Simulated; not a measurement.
**YSb: geometry relaxation**

YSb (2 atoms in the cell), computed with DFT LDA, scalar-relativistic, plane waves, PAW, no spin polarisation.

The structure derives from an entry of the Crystallography Open Database. It belongs to a series of runs on one base structure; here: cell and atoms relaxed tightly for response.

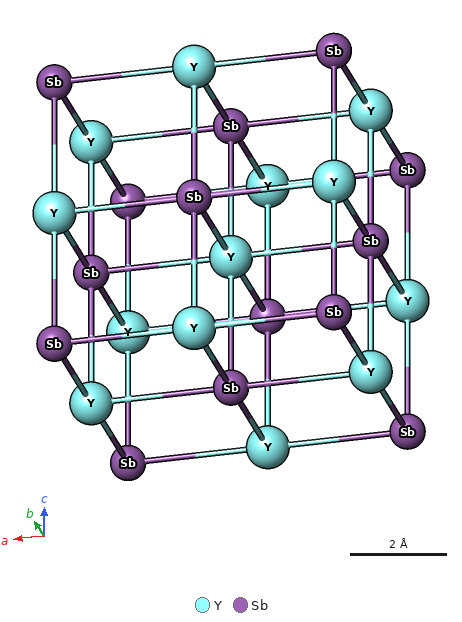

*The starting structure (ball-and-stick view of the cell 4 times as large as that of the calculation, set on its symmetry axes, seen at an oblique angle). An atom can appear more than once, as a periodic image.*

### Summary

| quantity | value |
| --- | --- |
| outcome | converged |
| space group (tolerance 0.01 Å) | Fm-3m (225) |
| electrons treated | 26 |
| free energy | −10083.8774 eV |
| Fermi energy | 10.558 eV |
| gap on the k-point mesh | none (metallic) |
| pressure | 0.00 GPa |
| final volume | 55.63 Å³ |
| largest force (length of the vector) at the end | under 0.001 eV/Å |
| final cell | a = 4.285 Å, b = 4.285 Å, c = 4.285 Å, α = 60.00°, β = 60.00°, γ = 60.00° |
| hardware | 1 thread of Arm Neoverse V2, 24 GiB of memory available, shared host |
| wall time | 13 s |
| peak memory | 0.36 GiB |

### Remarks

Results are sensitive to the k-point mesh.

### The input
```yaml
crystal:
  lattice:
    - [0.0, 3.0303048534, 3.0303048534]
    - [3.0303048534, 0.0, 3.0303048534]
    - [3.0303048534, 3.0303048534, 0.0]
  atoms:
    - { symbol: "Y", position: [0.5, 0.5, 0.5] }
    - { symbol: Sb, position: [0.0, 0.0, 0.0] }
basis:
  ecutwfc: 420
kpoints:
  mp_grid: { grid: [12, 12, 12] }
hamiltonian:
  xc: lda
scf:
  occupations: { method: fermi_dirac, width: 0.15 }
output:
  forces: true
  stress: true
  eigenvalues: true
  write_density: true
  write_potential: true
  elf: true
  volumetric_format: npy
relax:
  adjacent_minimum: "off"
  f_tol: 0.001
  max_steps: 60
  cell: { stress_tol: 0.01 }
```

Run as:
```bash
dft run input.yaml --threads 1 --pin off --max-ram 3072MiB --backend cpu --events-out ev --progress --plain --runs-dir out
```

### The program's output
```
band count auto-derived: 18 (N_el = 26.0; filled up to band 13; 17 by the electrons, moments and atoms)
Engine: dft, aarch64-unknown-linux-gnu
Pseudopotentials: kind: paw
Pseudopotential: Y, paw, valence charge 11, recommended cutoff 420 eV (normal), Y.paw
Pseudopotential: Sb, paw, valence charge 15, recommended cutoff 420 eV (normal), Sb.paw
Functional definition: SPW92
  exchange = slater_x
  correlation = pw_c
Crystal: 2 atoms, lattice volume = 55.653 Å³
Basis set: ecut = 420 eV, 1067 PW (Γ)
Bands: 18, of which v1, the nominal top of the filled ones, is band 13 counted from 1 (12 counted from 0)
Symmetry: 48 space group operations
Space group: Fm-3m (ITA 225), of the structure as read, at distance tolerance 3.8e-5 Å
k-points: 72 of 1728
Non-local potential: Y, projectors of the file, l = 0: 3, l = 1: 2, l = 2: 2, l = 3: 1
Non-local potential: Sb, projectors of the file, l = 0: 2, l = 1: 2, l = 2: 2, l = 3: 2
PAW form: soft (Blöchl's): semilocal exchange-correlation on the pseudo side does not see the compensation charge
PAW frozen core: Y, regenerated for the run's functional, and the local potential with it (the file was generated under x = pbe(κ = 0.804, μ = 0.2195149727645171), c = pbe(β = 0.06672455060314922))
PAW frozen core: Sb, regenerated for the run's functional, and the local potential with it (the file was generated under x = pbe(κ = 0.804, μ = 0.2195149727645171), c = pbe(β = 0.06672455060314922))
PAW one-centre angular grid: Y, 590 points (default); XC on 64 Gauss nodes
PAW one-centre angular grid: Sb, 590 points (default); XC on 64 Gauss nodes
Initial density: superposition of atomic densities (neutral atoms: chi_scale 0, normalization atom), corrected by the library's trained network
Initial wavefunctions: pseudopotential atomic-orbital guess
Functional: x = slater, c = lda
SCF iter   1: F=—  HF=-10083.880828 eV  |F-HF|=—  |Δ(HF+E_count)|=         —  Δρ=5.76e-3  dr2=6.78e-3  ethr=1.77e-3  ⟨swp⟩=5.8  Hψ=6385  notcnv=0
preconditioner: auto → Kerker (q_TF=auto, 2.403 Å⁻¹)  [metal: Δε(μ)=0.114 eV  Ē_g=7.050 eV  σ=0.150 eV  W_gap=0.19  n_scr=14 (ndim 8)  ℏωp=14.1 eV  f_vac=0.000  D(μ)=0.33/eV (n_scr^D=0)]
SCF iter   2: F=—  HF=-10083.877971 eV  |F-HF|=—  |Δ(HF+E_count)|=   2.86e-3  Δρ=3.18e-3  dr2=2.01e-3  ethr=2.61e-5  ⟨swp⟩=1.6  Hψ=1996  notcnv=0
SCF iter   3: F=—  HF=-10083.877426 eV  |F-HF|=—  |Δ(HF+E_count)|=   5.45e-4  Δρ=3.97e-4  dr2=7.14e-5  ethr=7.74e-6  ⟨swp⟩=2.4  Hψ=2207  notcnv=0
SCF iter   4: F=—  HF=-10083.877396 eV  |F-HF|=—  |Δ(HF+E_count)|=   3.00e-5  Δρ=1.01e-4  dr2=6.48e-6  ethr=2.75e-7  ⟨swp⟩=2.0  Hψ=2154  notcnv=0
SCF iter   5: F=—  HF=-10083.877395 eV  |F-HF|=—  |Δ(HF+E_count)|=   1.15e-6  Δρ=3.79e-5  dr2=1.07e-6  ethr=2.49e-8  ⟨swp⟩=1.1  Hψ=1301  notcnv=0
SCF iter   6: F=—  HF=-10083.877395 eV  |F-HF|=—  |Δ(HF+E_count)|=   1.13e-9  Δρ=2.40e-5  dr2=2.33e-7  ethr=4.10e-9  ⟨swp⟩=3.0  Hψ=2286  notcnv=0
SCF iter   7: F=-10083.877395 eV  HF=-10083.877395 eV  |F-HF|=8.68e-9  |Δ(HF+E_count)|=   1.13e-7  Δρ=4.93e-6  dr2=1.06e-8  ethr=3.85e-10  ⟨swp⟩=9.3  Hψ=8517  notcnv=0
SCF 1 converged in 7 iterations: F = -10083.877395 eV  dr2 = 1.06e-8
  greatest PAW one-centre occupation: 0.998 electrons in one spin orbital (limit 2), on the Sb atom at site 1 (counted from 0), in its partial waves of l = 2
relax step   1: F+E_penalty+E_count = -10083.87739463 eV  Δ(F+E_penalty+E_count) = +0.000e0 eV  max|allowed force component| = 9.387e-29 eV/Å  Δτ_max = 0.0000 Å  P = -0.034 GPa  Ω = 55.653 Å³  (7 SCF iters, dr2 threshold 1.00e-7 eV, accepted)
Crystal: 2 atoms, lattice volume = 55.600 Å³
Initial density: handed on by an earlier stage of this run
Initial wavefunctions: those handed on with the density
iter 1 solved again at ethr=4.59e-9 eV; its pass at ethr=3.10e-3 eV (dr2=1.19e-6 eV) is discarded
SCF iter   1: F=—  HF=-10083.877402 eV  |F-HF|=—  |Δ(HF+E_count)|=         —  Δρ=4.49e-5  dr2=2.61e-6  ethr=4.59e-9  ⟨swp⟩=2.8  Hψ=7507  notcnv=0
preconditioner: auto → Kerker (q_TF=auto, 2.404 Å⁻¹)  [metal: Δε(μ)=0.112 eV  Ē_g=7.030 eV  σ=0.150 eV  W_gap=0.18  n_scr=14 (ndim 8)  ℏωp=14.1 eV  f_vac=0.000  D(μ)=0.33/eV (n_scr^D=0)]
SCF iter   2: F=—  HF=-10083.877401 eV  |F-HF|=—  |Δ(HF+E_count)|=   6.66e-7  Δρ=2.41e-5  dr2=7.17e-7  ethr=4.59e-9  ⟨swp⟩=2.4  Hψ=1812  notcnv=0
SCF iter   3: F=—  HF=-10083.877401 eV  |F-HF|=—  |Δ(HF+E_count)|=   2.47e-7  Δρ=5.58e-6  dr2=2.41e-8  ethr=2.76e-9  ⟨swp⟩=2.0  Hψ=1534  notcnv=0
SCF iter   4: F=—  HF=-10083.877401 eV  |F-HF|=—  |Δ(HF+E_count)|=   4.22e-9  Δρ=1.94e-6  dr2=3.55e-9  ethr=1.12e-11  ⟨swp⟩=7.6  Hψ=6365  notcnv=0
SCF iter   5: F=-10083.877401 eV  HF=-10083.877401 eV  |F-HF|=4.00e-11  |Δ(HF+E_count)|=  5.26e-10  Δρ=4.27e-7  dr2=1.66e-10  ethr=1.12e-11  ⟨swp⟩=7.0  Hψ=5818  notcnv=0
SCF 2 converged in 5 iterations: F = -10083.877401 eV  dr2 = 1.66e-10
relax step   2: F+E_penalty+E_count = -10083.87740123 eV  Δ(F+E_penalty+E_count) = -6.601e-6 eV  max|allowed force component| = 7.165e-30 eV/Å  Δτ_max = 0.0000 Å  P = +0.033 GPa  Ω = 55.600 Å³  energy of the carried Pulay correction = +6.363e-6 eV  (5 SCF iters, dr2 threshold 2.90e-9 eV, accepted)
Crystal: 2 atoms, lattice volume = 55.626 Å³
iter 1 solved again at ethr=9.81e-10 eV; its pass at ethr=3.10e-3 eV (dr2=2.55e-7 eV) is discarded
SCF iter   1: F=—  HF=-10083.877401 eV  |F-HF|=—  |Δ(HF+E_count)|=         —  Δρ=2.09e-5  dr2=5.78e-7  ethr=9.81e-10  ⟨swp⟩=3.0  Hψ=7592  notcnv=0
preconditioner: auto → Kerker (q_TF=auto, 2.403 Å⁻¹)  [metal: Δε(μ)=0.113 eV  Ē_g=7.029 eV  σ=0.150 eV  W_gap=0.18  n_scr=14 (ndim 8)  ℏωp=14.1 eV  f_vac=0.000  D(μ)=0.33/eV (n_scr^D=0)]
SCF iter   2: F=—  HF=-10083.877401 eV  |F-HF|=—  |Δ(HF+E_count)|=   1.45e-7  Δρ=1.13e-5  dr2=1.61e-7  ethr=9.81e-10  ⟨swp⟩=2.0  Hψ=1549  notcnv=0
SCF iter   3: F=—  HF=-10083.877401 eV  |F-HF|=—  |Δ(HF+E_count)|=   5.65e-8  Δρ=2.36e-6  dr2=4.19e-9  ethr=6.18e-10  ⟨swp⟩=2.0  Hψ=1540  notcnv=0
SCF iter   4: F=-10083.877401 eV  HF=-10083.877401 eV  |F-HF|=1.96e-10  |Δ(HF+E_count)|=  7.77e-10  Δρ=8.35e-7  dr2=6.45e-10  ethr=1.03e-11  ⟨swp⟩=6.9  Hψ=6019  notcnv=0
SCF 3 converged in 4 iterations: F = -10083.877401 eV  dr2 = 6.45e-10
relax step   3: F+E_penalty+E_count = -10083.87740076 eV  Δ(F+E_penalty+E_count) = +4.640e-7 eV  max|allowed force component| = 1.170e-29 eV/Å  Δτ_max = 0.0000 Å  P = -0.000 GPa  Ω = 55.626 Å³  energy of the carried Pulay correction = +3.249e-6 eV  (4 SCF iters, dr2 threshold 2.67e-9 eV, accepted)
Initial wavefunctions: pseudopotential atomic-orbital guess (no wavefunctions were taken with the density)
iter 1 solved again at ethr=2.43e-7 eV; its pass at ethr=3.10e-3 eV (dr2=6.32e-5 eV) is discarded
SCF iter   1: F=—  HF=-10083.877400 eV  |F-HF|=—  |Δ(HF+E_count)|=         —  Δρ=1.42e-6  dr2=9.70e-10  ethr=2.43e-7  ⟨swp⟩=3.0  Hψ=9740  notcnv=0
eigensolver tolerance schedule: the retry pair's looser diagonalisation over-reported the residual by 65212.79 of it (diagonalisation noise at an unbounded share of the residual, at the tolerance the schedule requests for it); recorded, not acted on — ethr = c·dr2/N_el stays at c = 1.0e-1
preconditioner: auto → Kerker (q_TF=auto, 2.403 Å⁻¹)  [metal: Δε(μ)=0.113 eV  Ē_g=7.028 eV  σ=0.150 eV  W_gap=0.18  n_scr=14 (ndim 8)  ℏωp=14.1 eV  f_vac=0.000  D(μ)=0.33/eV (n_scr^D=0)]
SCF iter   2: F=—  HF=-10083.877400 eV  |F-HF|=—  |Δ(HF+E_count)|=   5.06e-7  Δρ=8.10e-7  dr2=4.08e-10  ethr=3.73e-12  ⟨swp⟩=3.7  Hψ=3247  notcnv=0
SCF iter   3: F=—  HF=-10083.877400 eV  |F-HF|=—  |Δ(HF+E_count)|=  5.28e-11  Δρ=5.08e-7  dr2=2.05e-10  ethr=1.57e-12  ⟨swp⟩=1.0  Hψ=1296  notcnv=0
SCF iter   4: F=—  HF=-10083.877400 eV  |F-HF|=—  |Δ(HF+E_count)|=  3.46e-11  Δρ=2.49e-7  dr2=1.93e-11  ethr=7.88e-13 (applied; sched 1.00e-12)  ⟨swp⟩=2.1  Hψ=1672  notcnv=0
SCF iter   5: F=—  HF=-10083.877400 eV  |F-HF|=—  |Δ(HF+E_count)|=  7.28e-12  Δρ=1.45e-7  dr2=6.76e-12  ethr=7.44e-14 (applied; sched 1.00e-12)  ⟨swp⟩=1.0  Hψ=1296  notcnv=0
SCF iter   6: F=—  HF=-10083.877400 eV  |F-HF|=—  |Δ(HF+E_count)|=  3.64e-12  Δρ=5.79e-8  dr2=1.10e-12  ethr=2.60e-14 (applied; sched 1.00e-12)  ⟨swp⟩=2.1  Hψ=2123  notcnv=0
SCF iter   7: F=-10083.877400 eV  HF=-10083.877400 eV  |F-HF|=1.82e-12  |Δ(HF+E_count)|=  1.82e-12  Δρ=2.34e-8  dr2=1.82e-13  ethr=1.00e-12  ⟨swp⟩=4.3  Hψ=3786  notcnv=0
SCF 4 converged in 7 iterations: F = -10083.877400 eV  dr2 = 1.82e-13
relax step   4: F+E_penalty+E_count = -10083.87739990 eV  Δ(F+E_penalty+E_count) = +8.630e-7 eV  max|allowed force component| = 9.138e-30 eV/Å  Δτ_max = 0.0000 Å  P = -0.000 GPa  Ω = 55.626 Å³  stress off target by 1.37e-5 GPa  SCF on the basis re-selected at this cell (its energy is not comparable with the rows above)  (7 SCF iters)
```

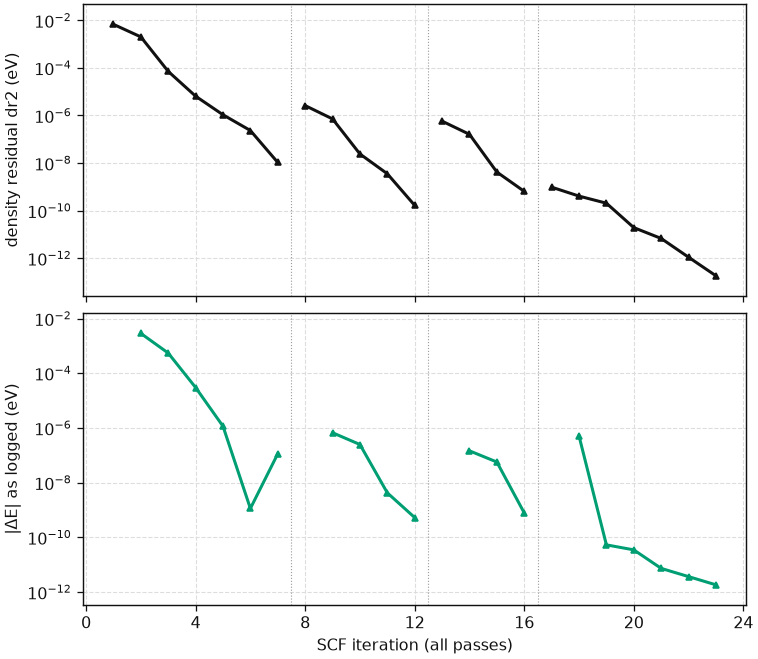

*Convergence of the self-consistent field: density residual dr2 and size of the energy change against the SCF iteration. The dotted lines part the SCF passes of the relaxation: geometry steps, rejected trials and re-solves on a re-selected basis.*

The passes take 7, 5, 4 and 7 iterations.

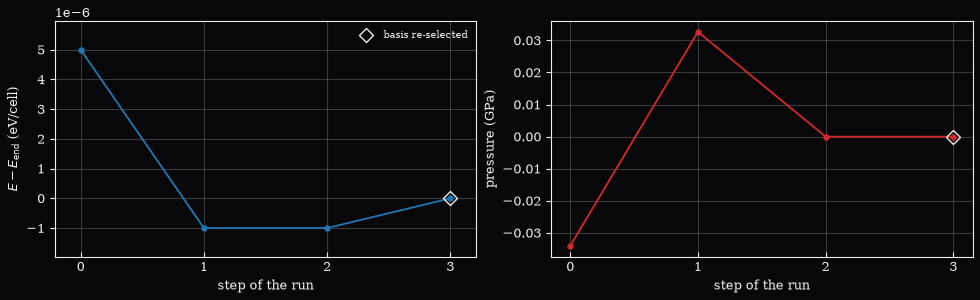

*Progress of the relaxation, step by step (the first geometry is step 0 here and step 1 in the log).*

After 2 geometry steps the energy has fallen by next to nothing (0.0 meV per cell of the calculation). All forces vanish by symmetry, so only the cell relaxes. Pressure: −0.03 GPa at the start and 0.00 GPa at the end. The atoms keep their places (all moves are under 0.005 Å). The cell stays as it was. The space group stays Fm-3m (No. 225). A last SCF at the same geometry on a re-selected plane-wave basis shifts the energy by +0.0 meV per cell of the calculation.

```
basis re-selected at this cell: Δ(F+E_penalty+E_count) = +8.630e-7 eV, ΔP = -0.000 GPa vs the last step (what re-selecting the basis moved, of the pressure what is left beyond the Pulay correction that the steps carried, after the strain that the cell walked since its last selection, with what the two solves' SCF thresholds leave and, on support functions, any second-order correction that the steps lacked; it is no measure of the basis error at this ecutwfc). This SCF's stress stands 1.37e-5 GPa from its target on what of the cell is left free (relax.cell.stress_tol is 1.00e-2 GPa) and its largest allowed force component is 9.14e-30 eV/Å (relax.f_tol is 1.00e-3 eV/Å): within both
SCF converged after 7 iterations
Free energy (F): -10083.877400 eV
Harris-Foulkes:  -10083.877400 eV  (|F-HF|=1.82e-12)
Internal energy: -10083.850982 eV  (E = F + TS)
E sigma→0 (E₀):  -10083.864191 eV
Entropy (-TS):   -0.026418 eV (-13.209 meV/atom)
Fermi energy:    10.557739 eV
--- Per-component energies (eV) ---
  E_band       = -255.499127
  E_kinetic    = 517.242640
  E_local      = -2153.394723  (includes V_loc(G=0)·N_el)
  E_nonlocal   = 421.379266
  E_hartree    = 906.402806
  E_xc         = -311.476616
  E_vxc        = -298.406906  (∫ρ·V_xc dr)
  E_paw        = -7152.757868  (= ΣΔE_a)
  E_vpaw       = -555.125017  (= ΣTr[D̂ρ^β])
  E_aug_tail   = -0.000001  (compensation charges beyond the density's cutoff)
  E_ewald      = -2312.134895
  E_core_change = 0.888409  (= ΣΔE_core)
  E_smearing   = -0.026418  (= −TS)
  E_closure    = 0.000000  (closes the sum)
  Σ components = -10083.877400   (vs F -10083.877400, Δ=0.00e0)
--- Forces (eV/Å), atoms counted from 1 ---
  atom   1  Y      0.00000000    -0.00000000     0.00000000
  atom   2  Sb    -0.00000000     0.00000000    -0.00000000
  max |Σ_I F_I| component: 1.54e-29 eV/Å
--- Stress (GPa, compression-positive) ---
       -0.000014      -0.000000      -0.000000
       -0.000000      -0.000014       0.000000
       -0.000000       0.000000      -0.000014
  P = ⅓ Tr σ = -0.0000 GPa (-0.000 kbar)
--- Band table (eV; the first three rows and the last of 72) ---
  k-point 0: bands = ["-31.9506", "-17.3778", "-17.3778", "-17.3377", "-17.3377", "-17.3377", "-11.9776", "-11.9776", "-11.9776", "0.4224", "11.4058", "11.4058", "11.4058", "11.6218", "11.6218", "11.6218", "12.3442", "12.3442"]
  k-point 1: bands = ["-31.9501", "-17.3784", "-17.3784", "-17.3377", "-17.3375", "-17.3375", "-11.9870", "-11.9767", "-11.9767", "0.5029", "10.5063", "10.7990", "10.7990", "11.7932", "11.7932", "12.0590", "12.9841", "12.9841"]
  k-point 2: bands = ["-31.9487", "-17.3802", "-17.3802", "-17.3376", "-17.3368", "-17.3368", "-12.0126", "-11.9743", "-11.9743", "0.7353", "9.3220", "10.0727", "10.0727", "12.0461", "12.0461", "12.2674", "14.0555", "14.0555"]
  k-point 71: bands = ["-31.9416", "-17.3826", "-17.3741", "-17.3355", "-17.3355", "-17.3302", "-12.0543", "-12.0543", "-12.0112", "1.8984", "8.0933", "8.0933", "8.2431", "12.9713", "12.9713", "13.5365", "14.2873", "14.8764"]
--- Relaxed structure (3 steps of the walk, 3 accepted, 1 SCFs on fresh bases) ---
  F+E_penalty+E_count = -10083.87739990 eV   max|allowed force component| = 9.138e-30 eV/Å   (the final SCF, on the basis selected at the relaxed cell)
  cell:  # Å, volume = 55.6259 Å³
    - [-8.6621324559225e-34, 3.0298121483921308, 3.0298121483921308]
    - [3.0298121483921308, -6.623983642764266e-34, 3.0298121483921308]
    - [3.0298121483921308, 3.0298121483921308, -1.2738430082238973e-33]
  atoms:
    - { symbol: Y, position: [0.5, 0.5, 0.5] }
    - { symbol: Sb, position: [7.282418221047258e-36, -3.972228120616089e-36, -3.9722281206142836e-36] }
```

### Trajectory as extended XYZ (Å, eV, eV/Å), 4 frames, from step=1 to step=4
```
2
Lattice="0.0000 3.0303 3.0303 3.0303 0.0000 3.0303 3.0303 3.0303 0.0000" Properties=species:S:1:pos:R:3:forces:R:3 step=1 energy=-10083.87739 pressure_GPa=-0.03
Y     3.0303    3.0303    3.0303    0.0000   0.0000   0.0000
Sb    0.0000    0.0000    0.0000    0.0000   0.0000   0.0000
2
Lattice="0.0000 3.0293 3.0293 3.0293 0.0000 3.0293 3.0293 3.0293 0.0000" Properties=species:S:1:pos:R:3:forces:R:3 step=2 energy=-10083.87740 pressure_GPa=0.03
Y     3.0293    3.0293    3.0293    0.0000   0.0000   0.0000
Sb    0.0000    0.0000    0.0000    0.0000   0.0000   0.0000
2
Lattice="0.0000 3.0298 3.0298 3.0298 0.0000 3.0298 3.0298 3.0298 0.0000" Properties=species:S:1:pos:R:3:forces:R:3 step=3 energy=-10083.87740 pressure_GPa=-0.00
Y     3.0298    3.0298    3.0298    0.0000   0.0000   0.0000
Sb    0.0000    0.0000    0.0000    0.0000   0.0000   0.0000
2
Lattice="0.0000 3.0298 3.0298 3.0298 0.0000 3.0298 3.0298 3.0298 0.0000" Properties=species:S:1:pos:R:3:forces:R:3 step=4 energy=-10083.87740 pressure_GPa=-0.00
Y     3.0298    3.0298    3.0298    0.0000   0.0000   0.0000
Sb    0.0000    0.0000    0.0000    0.0000   0.0000   0.0000
```

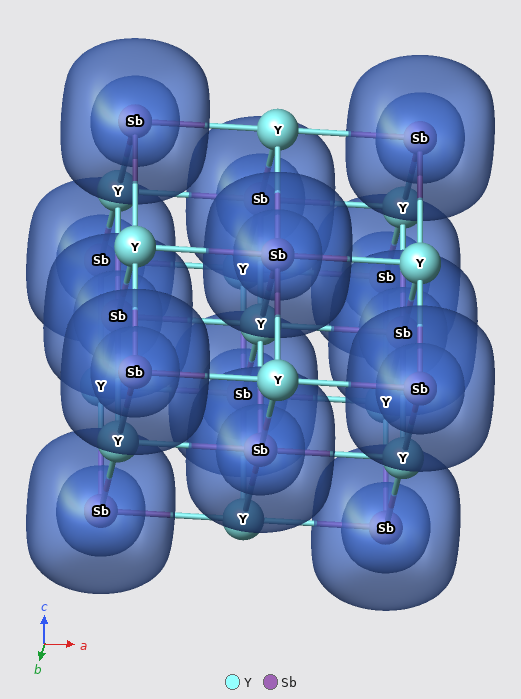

*Isosurface of the ELF at 0.4 (blue), seen at an oblique angle. Core shells and regions of very low density are left out. Sticks mark near contacts. The outline is the cell set on symmetry axes.*

Values along some short contacts: Y–Sb (3.03 Å): the ELF is about 0.40 at the midpoint (no localised pair between them). The fields are those of the smooth PAW valence density.

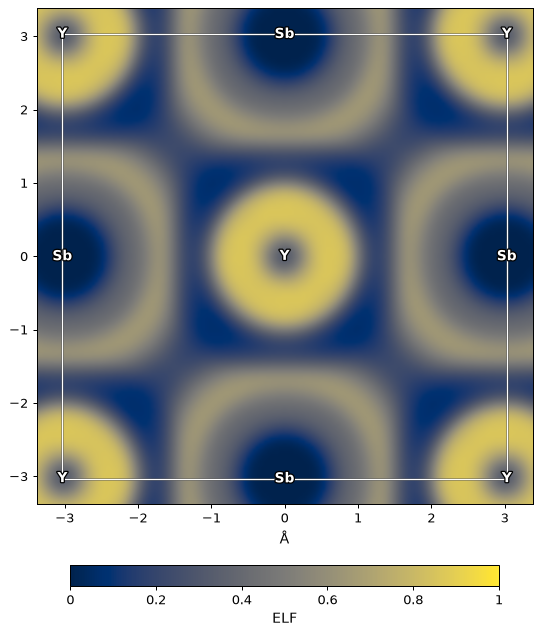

*ELF on the (010) plane of the conventional cell.*

Y–Sb (3.03 Å): the ELF is about 0.40 at the midpoint; no shared electron pair. The strong features right at Y lie inside the PAW spheres (semicore, d or f shells) and say nothing about bonding.
